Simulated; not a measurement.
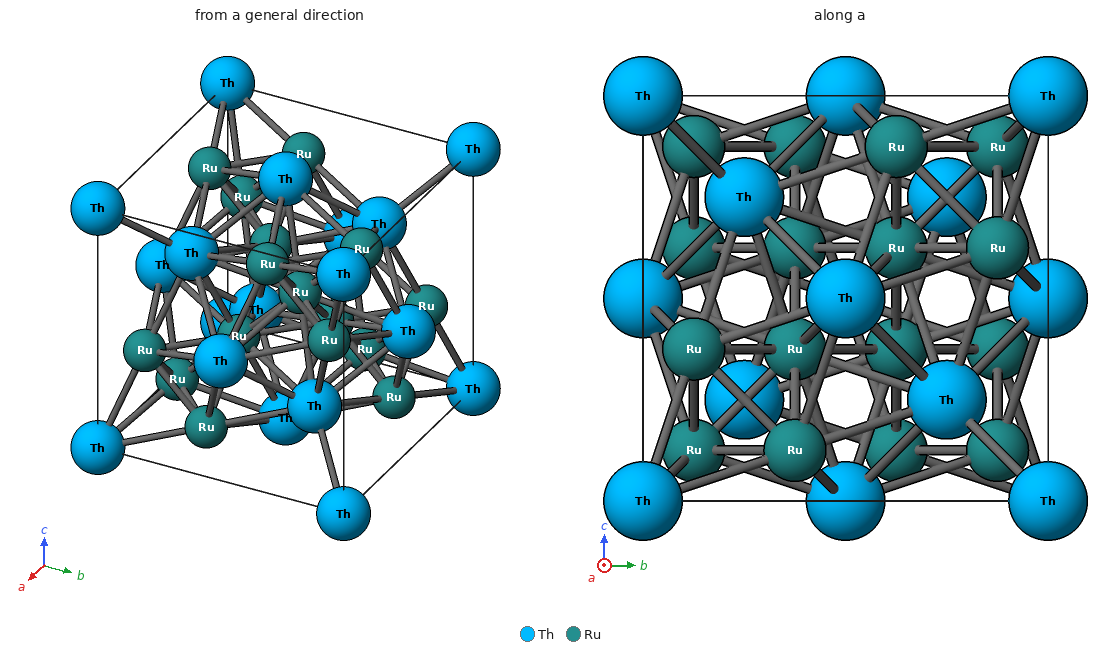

Crystal structure, ball-and-stick style, seen from a general direction and along the a axis. The conventional unit cell is outlined; an atom on or near a face, edge or corner is repeated at each equivalent position.

Bond cut-offs: Ru–Ru up to 3.03 Å, Ru–Th up to 3.55 Å, Th–Th up to 3.63 Å (cut-off distances).

The composition is ThRu₂.

Q: To which structure type does it belong?

A: Cubic Laves phase (C15, MgCu₂ type).

Q: To which atoms is each Ru bonded?

A: Each Ru has six Th and six Ru.

Q: What extended units do the bonds make?

A: The bonds build a three-dimensional framework.

Starting structure: a structure as deposited in the Crystallography Open Database. Earlier steps of the study may have refined or changed the cell and positions. It was the input of a calculation with the program.

Cost: the run behind this (6 atoms in its input) needed 35 s of wall time on 2 threads (processor not recorded). The program was a development build.
